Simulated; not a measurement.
# Calculations on Hf$_{2}$S

### Relaxation

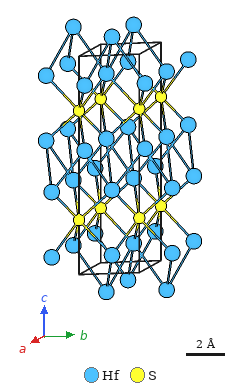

A crystal of Hf₂S (set up in P6_3/mmc), before the relaxation. A ball-and-stick model of the cell of the calculation, seen slightly off an axis.

Case: biaxial strain in the a-b plane of -3.0 %; c and atoms relaxed.

Theory: DFT PBEsol, scalar-relativistic, plane waves, PAW.

The input:
```yaml
crystal:
  lattice:
    - [3.2461350917, 0.0, 0.0]
    - [-1.6230675459, 2.8112354535, 0.0]
    - [0.0, 0.0, 11.8741921023]
  atoms:
    - { symbol: Hf, position: [0.6666666667, 0.3333333333, 0.8992916947] }
    - { symbol: Hf, position: [0.3333333333, 0.6666666667, 0.3992916947] }
    - { symbol: Hf, position: [0.6666666667, 0.3333333333, 0.6007083053] }
    - { symbol: Hf, position: [0.3333333333, 0.6666666667, 0.1007083053] }
    - { symbol: S, position: [0.0, 0.0, 0.75] }
    - { symbol: S, position: [0.0, 0.0, 0.25] }
basis:
  ecutwfc: 420
kpoints:
  mp_grid: { grid: [12, 12, 4] }
hamiltonian:
  xc: pbesol
scf:
  occupations: { method: gaussian, width: 0.1 }
output:
  forces: true
  stress: true
  eigenvalues: true
  write_density: true
  write_potential: true
  elf: true
  volumetric_format: npy
relax:
  adjacent_minimum: "off"
  f_tol: 0.008
  max_steps: 40
  cell: { stress_tol: 0.015, fix: [a, b, gamma] }
```

Launched with:
```bash
dft run input.yaml --threads 1 --pin off --max-ram 2560MiB --backend cpu --events-out ev --progress --plain --runs-dir out
```

Where does the relaxation end?

Answer. After 4 accepted moves (5 points after the start) the energy has fallen by 3.3 meV per cell of the calculation. Largest force component: 0.089 eV/Å at the start, under 0.0001 eV/Å at the end. The pressure goes from 5.79 to 4.92 GPa. At 1 point the geometry stayed and the basis and grid were re-selected for the new cell (energy shift of 0.1 meV per cell of the calculation at most each time). The largest moves relative to the cell, 0.007 Å, are those of Hf1, Hf2, Hf3 and Hf4. Hf1 goes along +c. S stays in place. The drawn cell changes as follows: a = b unchanged at 3.246 Å, c 11.874 → 11.928 Å (+0.5 %); the volume changes by +0.5 %. Some distances before and after: Hf1–S5 2.580 → 2.590 Å. The space group stays P6_3/mmc (No. 194). Cost: 2.2 min on 1 thread of Intel(R) Xeon(R) Platinum 8375C CPU @ 2.90GHz (Ice Lake), on a shared host, peak memory 0.67 GiB.

### Relaxation

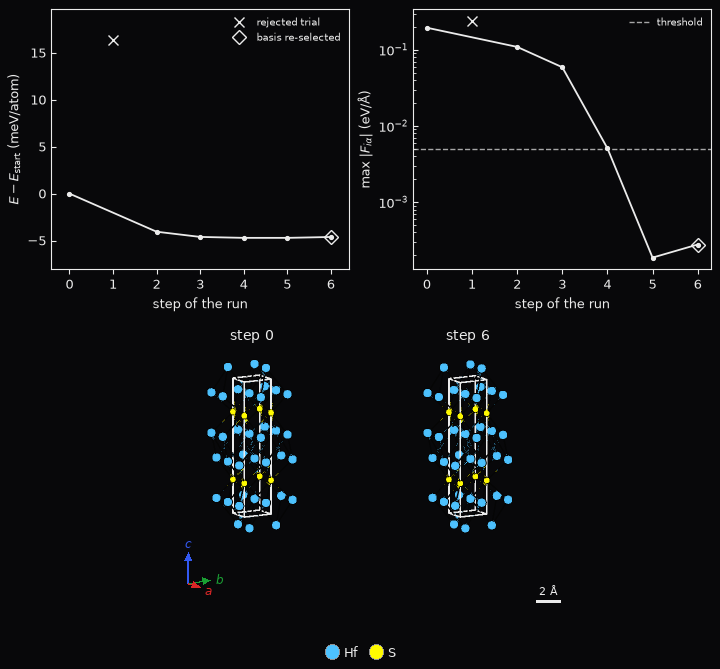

First and last geometry of a relaxation of solid Hf2S (set up in P6_3/mmc), with the history of the run. The picture is a ball-and-stick view of the cell of the calculation, seen slightly off an axis.

All numbers below come from DFT PBEsol, scalar-relativistic, plane waves, PAW.

Input
```yaml
crystal:
  lattice:
    - [3.3742737662, 0.0, 0.0]
    - [-1.6871368831, 2.9222068008, 0.0]
    - [0.0, 0.0, 11.71740703]
  atoms:
    - { symbol: Hf, position: [0.66666667, 0.33333333, 0.89981164] }
    - { symbol: Hf, position: [0.33333333, 0.66666667, 0.39981164] }
    - { symbol: Hf, position: [0.66666667, 0.33333333, 0.60018836] }
    - { symbol: Hf, position: [0.33333333, 0.66666667, 0.10018836] }
    - { symbol: S, position: [0.0, 0.0, 0.75] }
    - { symbol: S, position: [0.0, 0.0, 0.25] }
basis:
  ecutwfc: 420
kpoints:
  mp_grid: { grid: [12, 12, 4] }
hamiltonian:
  xc: pbesol
scf:
  occupations: { method: gaussian, width: 0.1 }
output:
  forces: true
  stress: true
  eigenvalues: true
relax:
  adjacent_minimum: "off"
  f_tol: 0.005
  max_steps: 80
  cell: { stress_tol: 0.05 }
```

Run as
```bash
dft run input.yaml --threads 2 --pin off --max-ram 6144MiB --backend cpu --events-out ev --progress --plain --runs-dir out
```

What do the curves and the structures tell?

It converged. The energy falls by 4.6 meV per atom in 4 accepted moves (6 points after the start). The largest force component goes from 0.2 to 0.00028 eV/Å. Pressure: −2.84 GPa at the start and 0.00 GPa at the end. The line search rejected the trial step at point 1 of the run, counted from 0. At 1 point the geometry stayed and the basis and grid were re-selected for the new cell (energy shift of 0.1 meV per atom at most each time). The largest moves relative to the cell, 0.014 Å, are those of Hf1, Hf2, Hf3 and Hf4. Hf3 goes along +c. S stays in place. The volume changes by −2.1 %, with a = b 3.374 → 3.347 Å (−0.8 %), c 11.717 → 11.664 Å (−0.5 %). Near-neighbour distances that change, for instance: Hf1–Hf3 3.511 → 3.467 Å, Hf1–Hf1 3.374 → 3.347 Å, Hf1–S5 2.622 → 2.596 Å. The space group stays P6_3/mmc (No. 194). Cost: 120 s on 2 threads of Intel(R) Xeon(R) Platinum 8259CL CPU @ 2.50GHz (Skylake/Cascade Lake), with other jobs on the host, peak memory 0.73 GiB.

### A change

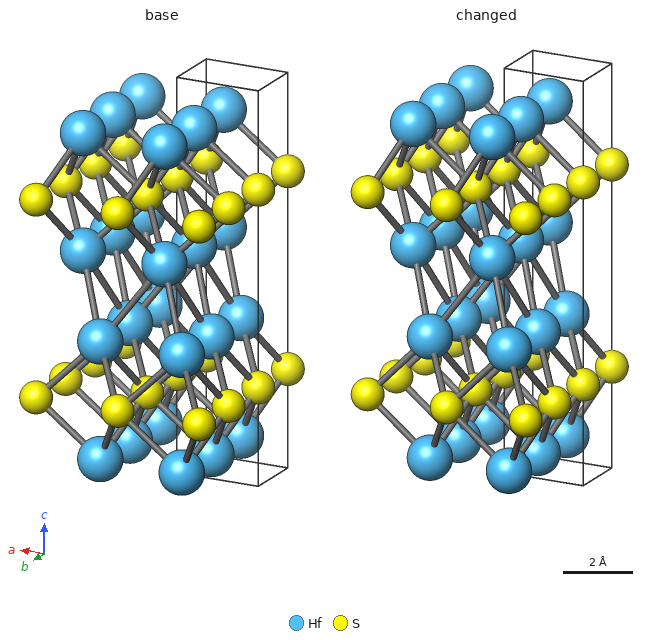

Left: crystalline Hf2S (set up in P6_3/mmc). Right: the same structure after one change, at the same scale. Style: ball-and-stick. Shown: the cell of the calculation, repeated 2 × 3 × 1 with one cell outlined, from a free direction.

All numbers below come from DFT PBEsol, scalar-relativistic, plane waves, PAW. (plane-wave cutoff 420 eV; k-point mesh 12 × 12 × 4; occupations gaussian; smearing width 0.1 eV; no spin polarisation)

What was changed?

Biaxial strain in the a–b plane, −3.0 %, is applied. The c axis and the atoms are relaxed.

What does the change do?

Energy change: +25.1 meV per atom. Pressure: 0.0 GPa before, 4.9 GPa after. The principal stresses (compression positive) are 0.0 GPa along c and 7.4 GPa across it. The volume changes by −3.8 %, with a = b 3.347 → 3.246 Å (−3.0 %), c 11.664 → 11.928 Å (+2.3 %). The largest moves relative to the cell, 0.015 Å, are those of Hf atoms. S stays in place. Near-neighbour distances before and after: Hf–Hf 3.054 → 3.036 Å, Hf–S 2.596 → 2.590 Å. The space group stays P6_3/mmc (No. 194).
